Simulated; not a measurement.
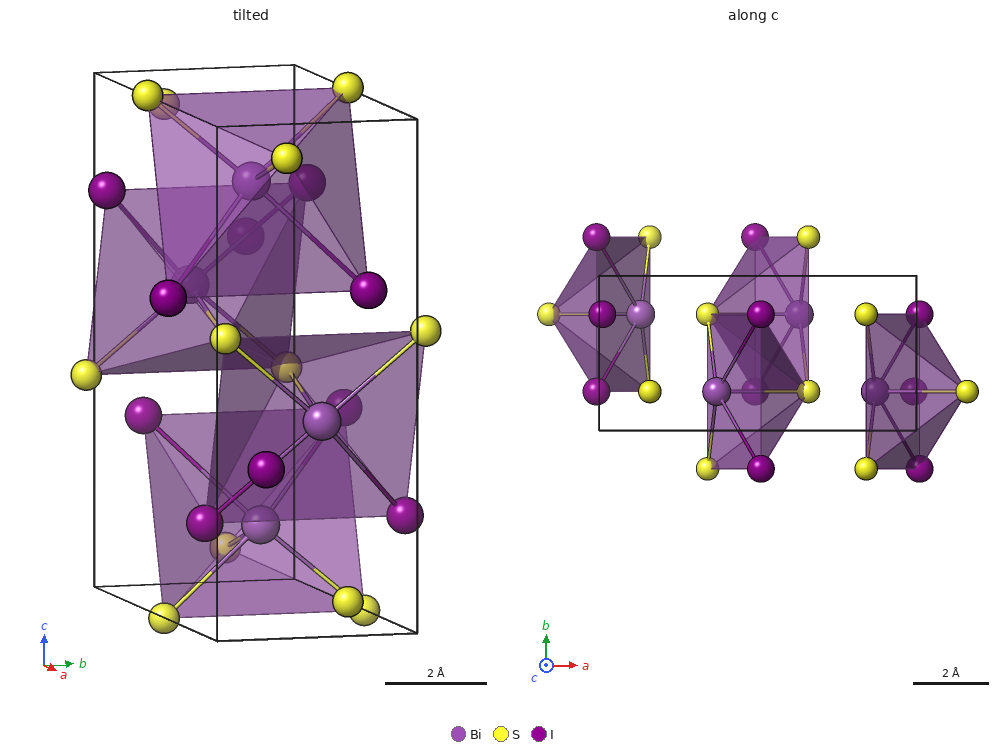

Polyhedral drawing of the structure, looking slightly off an axis and along the c axis. The conventional unit cell is drawn as a box. Some neighbours outside the box are added.

BiSI, space group Pnma (No. 62), a = 8.572 Å, b = 4.174 Å, c = 10.359 Å, α = 90.00°, β = 90.00°, γ = 90.00°. Its origin is a structure listed in the Materials Project. Earlier steps of the study may have refined or changed the cell and positions. It went into a calculation with the program.

This one geometry was computed with an electronic-structure code (DFT, plane waves, PAW) at five levels of theory: PBE with spin-orbit coupling, PBE0, r2SCAN, PBE and HSE06.

Which level gives the highest pressure at this volume, and what does that say about its equilibrium volume?

Answer. Highest: PBE with spin-orbit coupling (2.1 GPa) and PBE (1.8 GPa), which points to the largest equilibrium volume. Lowest, with the smallest volume: PBE0 (0.1 GPa) and HSE06 (0.2 GPa). Levels within 0.5 GPa of each other can't be told apart.

How does the band gap change with the level of theory?

Answer. PBE with spin-orbit coupling: a gap of 1.10 eV, indirect; PBE: a gap of 1.78 eV, indirect; r2SCAN: a gap of 2.10 eV, indirect; HSE06: a gap of 2.48 eV, indirect; PBE0: a gap of 3.11 eV, indirect.

Collect the results in a table.

Answer.
| level | cutoff (eV) | k-mesh of the run's cell | gap (eV) | pressure (GPa) |
| --- | --- | --- | --- | --- |
| PBE with spin-orbit coupling | 420 | 4×6×4 | 1.10 | 2.1 |
| PBE0 | 420 | 2×4×2 | 3.11 | 0.1 |
| r2SCAN | 500 | 4×6×4 | 2.10 | 0.9 |
| PBE | 420 | 4×6×4 | 1.78 | 1.8 |
| HSE06 | 420 | 2×4×2 | 2.48 | 0.2 |

Gaps are taken on the k-mesh, the band path or extra points of each run.

Time and hardware: 5 timed runs behind this (inputs of 12 atoms) took 7.1 s to 2.2 min of wall time each (median 12 s), on one NVIDIA H100 GPU, with 2 threads of AMD EPYC 7R13 (Zen 3). Of these: r2SCAN single point, 7.1 s; PBE band structure, 11 s; HSE06 single point, 83 s; PBE0 single point, 2.2 min. The times give a sense of scale, and aren't a controlled comparison. The hosts were shared, and the program was a development build.
